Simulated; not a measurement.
System: BaTiO₃, space group Pm-3m (No. 221).

Starting cell:
```
CELL_PARAMETERS angstrom
3.99403 0.00000 0.00000
0.00000 3.99403 0.00000
0.00000 0.00000 3.99403
ATOMIC_POSITIONS crystal
Ba 0.50000 0.50000 0.50000
Ti 0.00000 0.00000 0.00000
O 0.50000 0.00000 0.00000
O 0.00000 0.50000 0.00000
O 0.00000 0.00000 0.50000
```

Input of one of the runs behind the figure:
```
crystal:
  lattice:
    - [3.9536876604, 0.0, 0.0]
    - [0.0, 3.9536876604, 0.0]
    - [0.0, 0.0, 3.9536876604]
  atoms:
    - { symbol: Ba, position: [0.5, 0.5, 0.5] }
    - { symbol: Ti, position: [0.0, 0.0, 0.0] }
    - { symbol: O, position: [0.5, 0.0, 0.0] }
    - { symbol: O, position: [0.0, 0.5, 0.0] }
    - { symbol: O, position: [0.0, 0.0, 0.5] }
basis:
  ecutwfc: 500
kpoints:
  mp_grid: { grid: [8, 8, 8] }
hamiltonian:
  xc: r2scan
scf:
  occupations: { method: gaussian, width: 0.02 }
output:
  forces: true
  stress: true
  eigenvalues: true
  write_density: true
  write_potential: true
  elf: true
  volumetric_format: npy
```

Launched with:
```bash
dft run input.yaml --threads 1 --pin off --max-ram 2560MiB --backend cpu --events-out ev --progress --plain --runs-dir out
```

Calculation: third-order Birch-Murnaghan fit to density functional energies at scaled volumes of the given relaxed cell, shape and atoms relaxed at each volume (as far as symmetry leaves them free); energies count from the fitted minimum; plane waves with PAW datasets, Γ-centred k mesh. Level: r2SCAN, no spin polarisation.

wave cutoff 500 eV; k mesh 8×8×8; occupations Gaussian; smearing width 0.02 eV.

Predict the energy above the minimum and pressure against volume. The volume takes the values 11.214, 11.596, 11.978, 12.361, 12.743, 13.125, 13.507, 14.017 Å³/atom.

A third-order Birch–Murnaghan fit gives V0 = 12.74 Å³/atom, B0 = 181 GPa and B′ = 4.4. The energy above the minimum is 130.5 meV/atom at volume 11.214 Å³/atom and 60.4 meV/atom at 14.017 Å³/atom; the lowest computed point is at volume 12.743 Å³/atom (0.0 meV/atom), and no other minimum shows. The pressure falls from 30.71 GPa at volume 11.214 Å³/atom to −13.92 GPa at 14.017 Å³/atom, and changes sign near 12.74 Å³/atom.

```json
{"volume (Å³/atom)": "11.214", "energy above the minimum (meV/atom)": "130.5", "pressure (GPa)": "30.71"}
{"volume (Å³/atom)": "11.596", "energy above the minimum (meV/atom)": "69.1", "pressure (GPa)": "21.03"}
{"volume (Å³/atom)": "11.978", "energy above the minimum (meV/atom)": "29.0", "pressure (GPa)": "12.84"}
{"volume (Å³/atom)": "12.361", "energy above the minimum (meV/atom)": "6.8", "pressure (GPa)": "5.89"}
{"volume (Å³/atom)": "12.743", "energy above the minimum (meV/atom)": "0.0", "pressure (GPa)": "0.00"}
{"volume (Å³/atom)": "13.125", "energy above the minimum (meV/atom)": "6.1", "pressure (GPa)": "-5.00"}
{"volume (Å³/atom)": "13.507", "energy above the minimum (meV/atom)": "23.3", "pressure (GPa)": "-9.25"}
{"volume (Å³/atom)": "14.017", "energy above the minimum (meV/atom)": "60.4", "pressure (GPa)": "-13.92"}
```

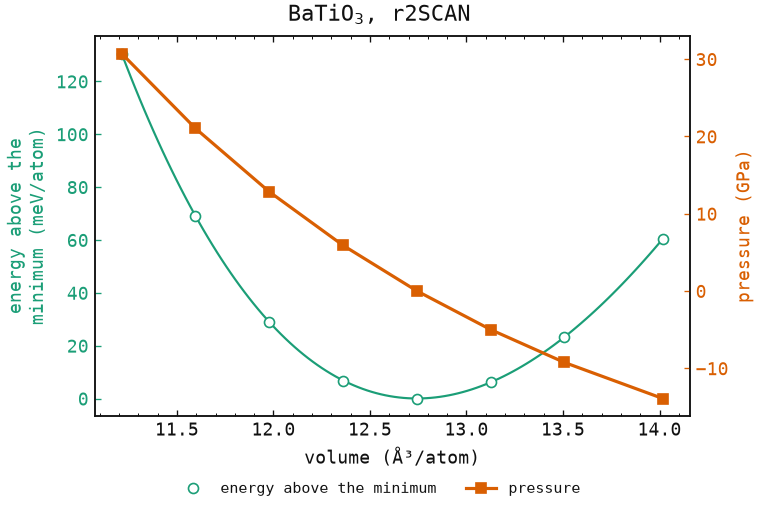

Wall time of the runs with 5 atoms in the input, where recorded: r2SCAN single point (7 runs), 3.7 to 4.6 s each; r2SCAN cell relaxation, 16 s. They ran on one thread of Intel Xeon 6975P-C (Granite Rapids). The times give a sense of scale, and aren't a controlled comparison. The hosts were shared, so the times are rough. The program was a development build.
